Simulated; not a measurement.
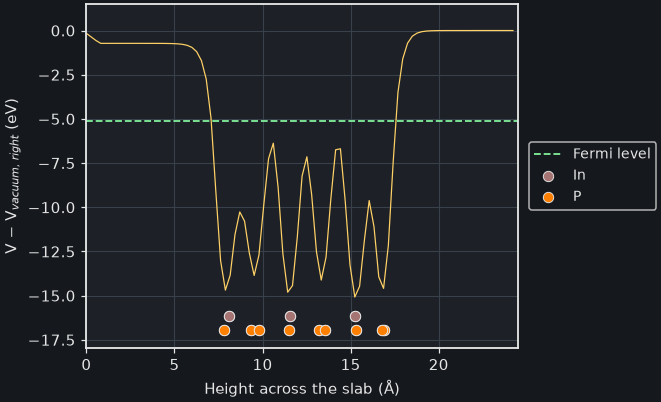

Describe the figure.

Plane-averaged electrostatic potential energy of an electron across the slab; circles at the bottom mark the heights of the atoms (positions after relaxation). System: a (110) slab cut from InP3 (R-3m), ended by P above and InP below, 24 atoms in the cell. Level of theory: DFT PBEsol, scalar-relativistic, plane waves, PAW, no spin polarisation, 7×5×1 k mesh, 420 eV cutoff, Gaussian smearing of 0.1 eV.

The work function is 5.09 eV at the right face and 4.37 eV at the left. The vacuum level is 0.73 eV higher at the right than at the left, so the slab carries a dipole along its normal; the ramp in the vacuum, at or near the edge of the plot, is the dipole correction that keeps each side flat. The outermost atoms are 9.1 Å apart, which leaves 15.4 Å of vacuum in a cell 24.5 Å high.

The PBEsol relaxation behind this (24 atoms in its input) needed 28 min on 2 threads of Intel Xeon Platinum 8259CL (Skylake/Cascade Lake), with a peak memory of 2.7 GiB. The host was shared with other jobs. The program was a development build.
